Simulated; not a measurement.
Input file:

```
crystal:
  lattice:
    - [0.0, 2.5517806709, 2.5517806709]
    - [2.5517806709, 0.0, 2.5517806709]
    - [2.5517806709, 2.5517806709, 0.0]
  atoms:
    - { symbol: In, position: [0.0, 0.0, 0.0] }
    - { symbol: "N", position: [0.75, 0.75, 0.75] }
hamiltonian:
  xc: pbe
  pseudopotentials: { kind: paw }
kpoints:
  mp_grid: { grid: [9, 9, 9] }
scf:
  occupations: { method: fermi_dirac, width: 0.05 }
output:
  forces: true
  stress: true
  eigenvalues: true
  write_density: true
  write_potential: true
  elf: true
  volumetric_format: npy
```

Launched as:

```sh
dft run input.yaml --threads 2 --pin off --max-ram 5120MiB --backend cpu --events-out ev --progress --plain --runs-dir out
```

Below, planes, directions and counts refer to the conventional cell (a = 5.10 Å, b = 5.10 Å, c = 5.10 Å, α = 90.00°, β = 90.00°, γ = 90.00°).

Space group F-43m; a structure from a database of computed crystals, not necessarily the ambient phase; computed pressure about −4 GPa in this cell.

All numbers below come from an electronic-structure code, the program Kohn-Sham DFT of a periodic cell, PBE, built-in PAW.

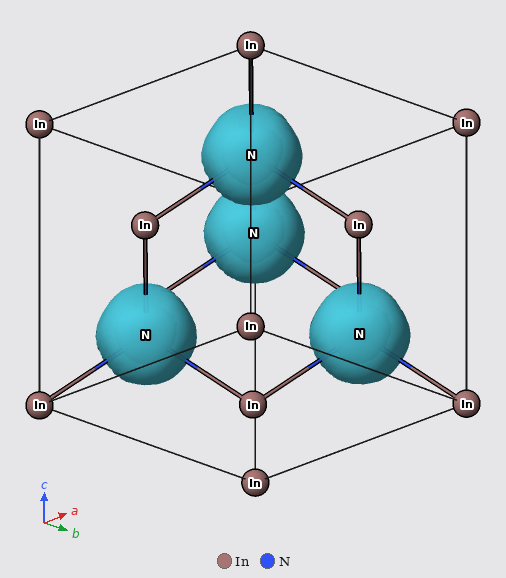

InN. Isosurface of the electron localisation function at 0.75 (cyan), seen at an oblique angle. Only the valence region is drawn (cores and ρ < 0.01 e/Å³ removed). Sticks mark near contacts.

In a PAW calculation such maps are meaningful between the atoms, not at the nuclei.

What do the ELF domains correspond to?

Answer. At this value the surface marks out four regions wrapped around N (the valence shell of each), counted in one cell of 8 atoms. Any copies at cell faces, edges or corners count once.

Values along the shortest contacts:
In–N (2.21 Å): the ELF peaks at about 0.85 in the valence shell of N, 0.7 Å from its nucleus, and is about 0.25 at the midpoint; no shared electron pair shows on this line.
